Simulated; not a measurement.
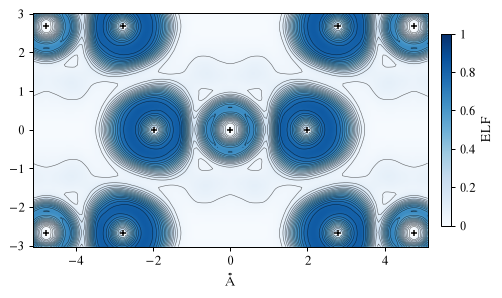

The ELF on a plane through atoms (crosses mark nuclei in the plane).

Theory: DFT, PBE, PAW, plane waves, scalar-relativistic.

Candidates:
A. TiO₂, a = 3.78 Å, b = 3.78 Å, c = 9.51 Å, α = 90.00°, β = 90.00°, γ = 90.00°. Space group I4₁/amd; computed pressure about 5 GPa in this cell; the program warned that a starting moment wasn't kept; spin-polarised, but the moments vanished.
B. Cu, a = 3.60 Å, b = 3.60 Å, c = 3.60 Å, α = 90.00°, β = 90.00°, γ = 90.00°. Space group Fm-3m; computed pressure about 4 GPa in this cell; computed without spin polarisation.
C. HoAs, a = 5.77 Å, b = 5.77 Å, c = 5.77 Å, α = 90.00°, β = 90.00°, γ = 90.00°. Space group Fm-3m; computed without spin polarisation; no Hubbard U on the f states and no spin–orbit coupling.

Which system is this?

Candidate A: TiO₂ on the (110) plane of the conventional cell, which holds Ti and O. Ti–O (1.98 Å): the ELF peaks at about 0.85 in the valence shell of O, 0.6 Å from its nucleus, and is about 0.20 at the midpoint: no shared electron pair shows on this line.

Cost: 3 timed runs behind this took 0.3 to 17 s of wall time each, on 2 threads of AMD EPYC 9R45 (Zen 5) or Arm Neoverse V1. Launch command: `dft run input.yaml --threads 2 --pin off --max-ram 5120MiB --backend cpu --events-out ev --progress --plain --runs-dir out`. The hosts were shared with other jobs. The program was a development build.
